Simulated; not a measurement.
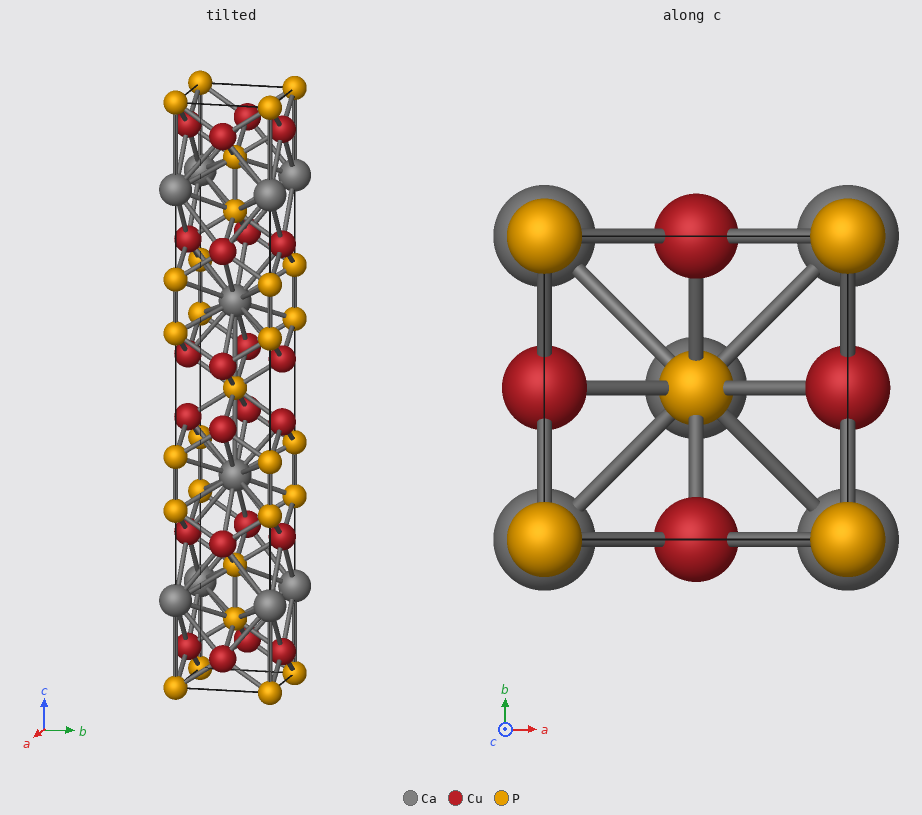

The structure above is drawn in ball-and-stick style and viewed slightly off an axis and along the c axis. Lines trace the edges of the conventional unit cell.

Ca$_{2}$Cu$_{6}$P$_{5}$, space group I4/mmm (No. 139), a = 4.017 Å, b = 4.017 Å, c = 24.648 Å, α = 90.00°, β = 90.00°, γ = 90.00°. Starting structure: a structure listed in the Materials Project. Earlier steps of the study may have refined or changed the cell and positions. The program was used for an electronic-structure calculation on it.

This one geometry was computed with an electronic-structure code (DFT, plane waves, PAW) at four levels of theory: LDA, PBEsol, r2SCAN and PBE with spin-orbit coupling.

**Which level gives the highest pressure at this volume, and what does that say about its equilibrium volume?**

Highest: PBE with spin-orbit coupling (0.0 GPa), which points to the largest equilibrium volume. Lowest, with the smallest volume: LDA (-8.2 GPa). Levels within 0.5 GPa of each other can't be told apart.

**How does the band gap change with the level of theory?**

All levels give a metal.

**Collect the results in a table.**

| level | cutoff (eV) | k-mesh of the run's cell | gap (eV) | pressure (GPa) |
| --- | --- | --- | --- | --- |
| LDA | 420 | 8×8×8 | metal | -8.2 |
| PBEsol | 420 | 8×8×8 | metal | -4.8 |
| r2SCAN | 500 | 8×8×8 | metal | -2.3 |
| PBE with spin-orbit coupling | 420 | 8×8×8 | metal | 0.0 |

Gaps are taken on the k-mesh, the band path or extra points of each run.

Wall time of the runs with 13 atoms in the input: LDA single point, 8.4 s; PBEsol single point, 8.5 s; r2SCAN single point, 18 s; PBE single point with spin-orbit coupling, 1.8 min. They ran on 8 threads of Intel Xeon 6975P-C (Granite Rapids). Launch command: `dft run input.yaml --threads 8 --pin off --max-ram 14336MiB --backend cpu --events-out ev --progress --plain --runs-dir out`. This isn't a like-for-like benchmark. The hosts were shared with other jobs. The program was a development build.
